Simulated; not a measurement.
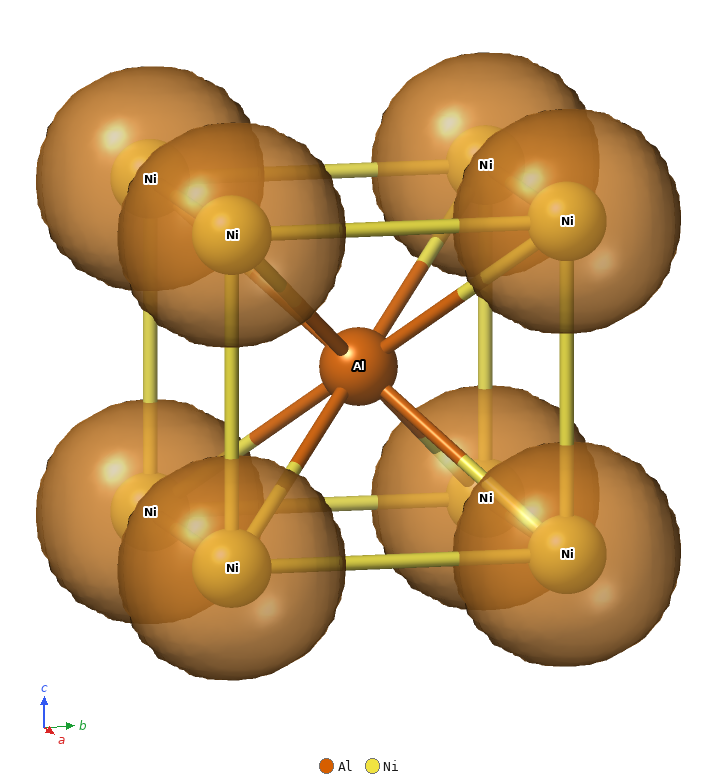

AlNi. Isosurface of the valence electron density at 0.5 e/Å³ (orange), seen slightly off an axis. Sticks mark near contacts.

Space group P4/mmm; a structure from a database of computed crystals, not necessarily the ambient phase; changed on purpose from its base cell (uniaxial strain along c, a, b and atoms relaxed: -1.5 %); computed without spin polarisation.

Level of theory: DFT PBE, scalar-relativistic, plane waves, PAW.

How is the density connected at this value?

At this value the density breaks into separate islands; it holds about 75 % of the electrons treated as valence (semicore included). It bridges none of the near contacts. It is pinched off along the shortest Al–Ni (2.50 Å), Al–Al (2.85 Å), Ni–Ni (2.85 Å) and Al–Al (2.91 Å) contacts. On the grid the lowest density along these lines, outside the cores, is 0.25 e/Å³ (Al–Ni, 2.50 Å), 0.22 e/Å³ (Al–Al, 2.85 Å), 0.24 e/Å³ (Ni–Ni, 2.85 Å) and 0.21 e/Å³ (Al–Al, 2.91 Å).

Does the calculation make it a metal, or give it a gap?

It has no gap at the Fermi level at this level of theory.

Cost: the PBE cell relaxation behind this (2 atoms in its input) took 46 s of wall time on one thread of Arm Neoverse V1, with a peak memory of 0.48 GiB. The command was `dft run input.yaml --threads 1 --pin off --max-ram 2560MiB --backend cpu --events-out ev --progress --plain --runs-dir out`. The host was shared, and the program was a development build.
